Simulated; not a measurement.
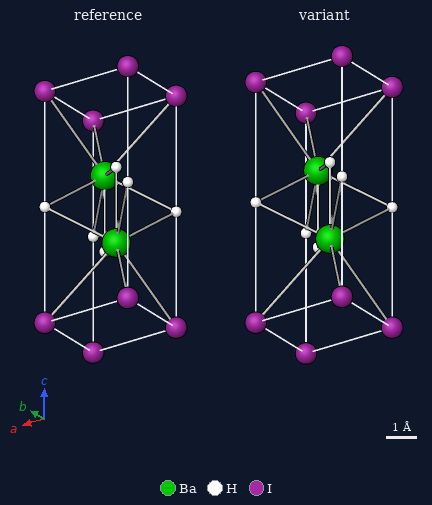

Left: a crystal of Ba2H3I (built on the database structure type) at its r2SCAN-relaxed geometry. Right: the same structure after one change, at the same scale. The picture is a ball-and-stick view of the cell of the calculation, seen from a free direction.

Method: DFT, HSE06, plane waves, PAW. Settings: plane-wave cutoff 420 eV; k-point mesh 6 × 6 × 2; occupations fixed; no spin polarisation.

Q: What was changed?

A: All lengths are scaled by +3.8 % (volume +11.9 %). The atoms were relaxed with r2SCAN under that strain, and this is a single point on that geometry.

Q: What does the change do?

A: Energy change: +25.8 meV per atom. The pressure goes from −0.1 to −2.6 GPa. The principal stresses (compression positive) are −2.3 GPa along c and −2.7 GPa across it. The largest forces, 0.033 eV/Å, act on 2 Ba atoms of the calculation's cell. The band gap: 3.15 eV before, 3.09 eV after. Some distances before and after: Ba–I 3.651 → 3.809 Å, Ba–H 2.624 → 2.728 Å, Ba–H 3.000 → 3.102 Å, Ba–H 2.653 → 2.679 Å. The space group stays P-3m1 (No. 164).

Cost: of two timed runs behind this (HSE06 single point; inputs of 6 atoms), the shorter needed 84 s of wall time and the longer 1.7 min, on 4 threads of Arm Neoverse V1. The hosts were shared, so the times are rough. The program was a development build.
